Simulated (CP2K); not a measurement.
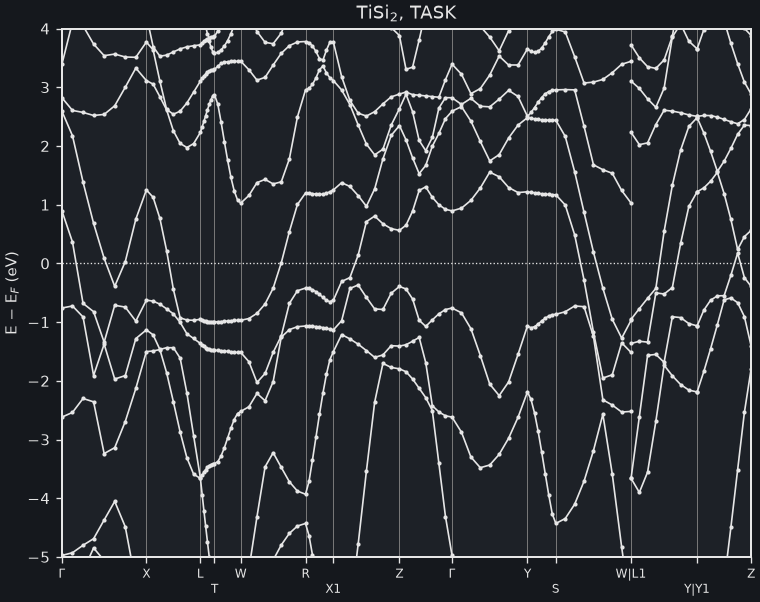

Band structure. Energies are counted from the Fermi level.

System: TiSi₂, space group Immm (No. 71), 3 atoms in the primitive cell.

```cif
data_structure
_symmetry_space_group_name_H-M 'P 1'
_symmetry_Int_Tables_number 1
_cell_length_a 4.7794
_cell_length_b 4.7794
_cell_length_c 4.7794
_cell_angle_alpha 144.102
_cell_angle_beta 138.017
_cell_angle_gamma 56.400
_cell_volume 42.49
loop_
_atom_site_label
_atom_site_type_symbol
_atom_site_fract_x
_atom_site_fract_y
_atom_site_fract_z
_atom_site_occupancy
Ti1 Ti 0.00000 0.00000 0.00000 1
Si1 Si 0.67008 0.67008 0.00000 1
Si2 Si 0.32992 0.32992 0.00000 1
```

CP2K 2026.2; TASK, POTENTIAL_UZH Ti GTH-SCAN-q12, Si GTH-SCAN-q4; TZVP-MOLOPT-SCAN-GTH basis, no spin polarisation, no spin-orbit coupling, 12×12×12 k mesh, Fermi-Dirac smearing of 0.05 eV.

Does this material conduct, going by its bands?

A metal: bands cross the Fermi level along this path.

Which levels at Γ lie nearest to the Fermi level?

At Γ the nearest levels lie 0.76 eV below and 0.90 eV above the Fermi level.

The potentials were made for another functional. The basis of atomic orbitals isn't converged, which shifts gaps and empty levels. The cell comes from a database of computed structures, and whether it is the stable form of this composition wasn't checked. Bands are joined in order of energy, so crossings between the computed points show as kinks or gaps. In reduced coordinates of the cell that was run, X is (−0.281, 0.281, 0.281), L is (−0.072, 0.072, 0.489), T is (0, 0, 0.5), W is (0.25, 0.25, 0.25), R is (0, 0.5, 0), X1 is (0.281, 0.719, −0.281), Z is (0.5, 0.5, −0.5), Y is (0.291, −0.291, 0.291), S is (0.5, 0, 0), L1 is (0.072, −0.072, 0.511) and Y1 is (0.709, 0.291, −0.291).

Timing: the TASK band structure behind this (3 atoms in its input) took 8 min of wall time on one thread of Arm Neoverse V2. Launch command: `OMP_NUM_THREADS=1 cp2k.psmp -i tisi2_bands.inp -o tisi2_bands.out`. The host was shared with other jobs.
